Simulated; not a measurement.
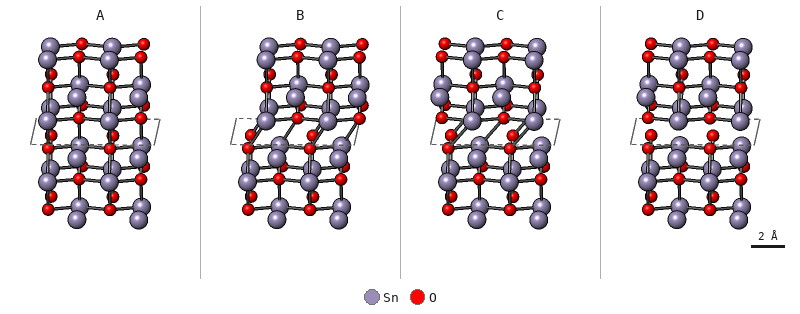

A scan of crystalline SnO (Pmmn) along one coordinate. The picture is a ball-and-stick view of the layers on both sides of the dashed plane, seen from the side, nearly along that plane.

Theory: DFT r2SCAN, scalar-relativistic, plane waves, PAW. (plane-wave cutoff 500 eV; k-point mesh 7 × 9 × 3; occupations gaussian; smearing width 0.03 eV; no spin polarisation). Energies (free energies at the smearing named) are counted from the relaxed crystal.

### What is being scanned?

The crystal above a cut along the (0 1 0) plane of the conventional cell (between a plane of O/Sn below and one of O/Sn above, 1.91 Å apart) is slid rigidly by fractions of an in-plane lattice vector 3.81 Å long (a generalised stacking fault). In the frames the slip is 0.00 (A), 0.30 (B), 0.40 (C), 0.50 (D). One cut stands in each cell, which starts 11.4 Å high; nothing is relaxed, and the dashed outline marks the cut. Their energies are 0 mJ/m², 2133 mJ/m², 2977 mJ/m², 3273 mJ/m².

Limits of the set-up: without a dispersion correction the spacing of layers or molecules that only dispersion holds together is unreliable.

Time and hardware: 6 of the runs behind this (r2SCAN single point; inputs of 12 atoms) needed 13 to 28 s of wall time each (median 25 s), on 2 threads of AMD EPYC 9R45 (Zen 5). Launch command: `dft run input.yaml --threads 2 --pin off --max-ram 5120MiB --backend cpu --events-out ev --progress --plain --runs-dir out`. The hosts were shared, and the program was a development build.
